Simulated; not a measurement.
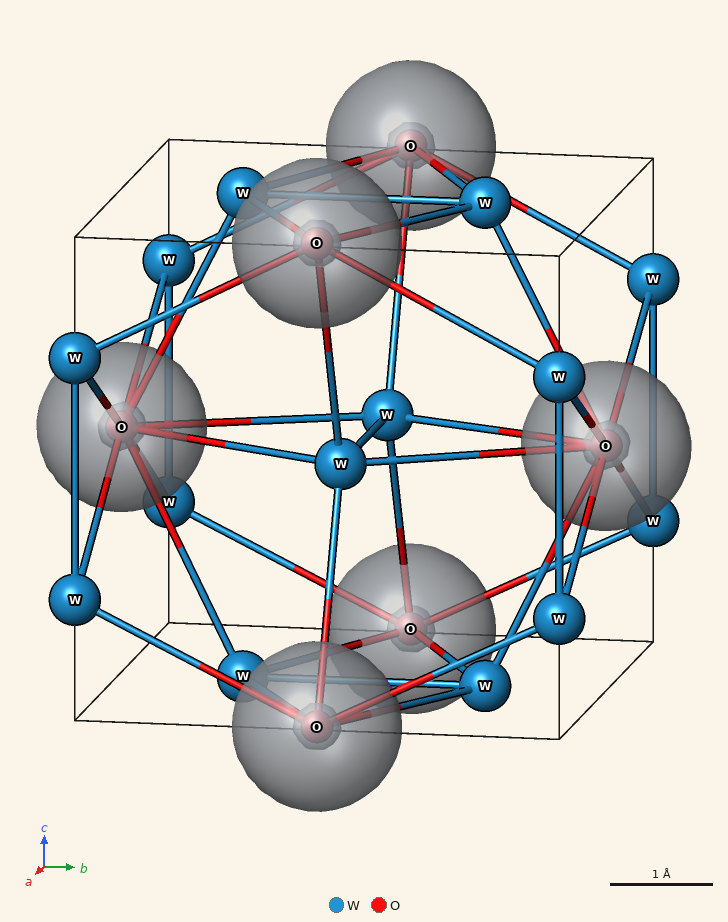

Figure 1: W$_{3}$O. Isosurface of the ELF at 0.6 (grey), seen slightly off an axis. Only the valence region is drawn (cores and ρ < 0.01 e/Å³ removed). Sticks mark near contacts.

Space group P4₂mc; a cell that goes back to a database of computed crystals (as listed there, or changed since), not necessarily the ambient phase.

The calculation used an electronic-structure code, DFT PBE, scalar-relativistic, plane waves, PAW.

Core electrons are frozen (PAW), and the valence fields are smoothed inside the atomic spheres.

```
W O
1.0
     0.00000    0.00000    4.88450
     4.88450    0.00000    0.00000
     0.00000    4.88450    0.00000
W O
6 2
Cartesian
  0.0000 3.6626 0.0000
  2.4423 2.4412 3.6634
  3.6634 4.8835 2.4423
  0.0000 1.2203 0.0000
  2.4423 2.4412 1.2211
  1.2211 4.8835 2.4423
  0.0000 2.4747 2.4423
  2.4423 0.0325 0.0000
```

Question: Identify the bonds, lone pairs and shells in this picture.

Answer: At this value the surface marks out two regions wrapped around O (the valence shell of each), counted in one cell of 8 atoms. Any copies at cell faces, edges or corners count once. Profiles from the grid: W–W (2.44 Å): the ELF is about 0.40 at the midpoint. W–O (2.70 Å): the ELF is about 0.10 at the midpoint: no shared electron pair shows on this line.

Question: Does the calculation give a band gap?

Answer: It has no gap at the Fermi level in this calculation; for some compounds with open d or f shells that is a failure of the functional, or of the magnetic order tried, and not a property.

The PBE single point behind this (8 atoms in its input) took 46 s of wall time on 2 threads of Intel Xeon at 2.5 GHz (Skylake/Cascade Lake), with a peak memory of 0.65 GiB. Launch command: `dft run input.yaml --threads 2 --pin off --max-ram 5120MiB --backend cpu --events-out ev --progress --plain --runs-dir out`. The host was shared, and the program was a development build.
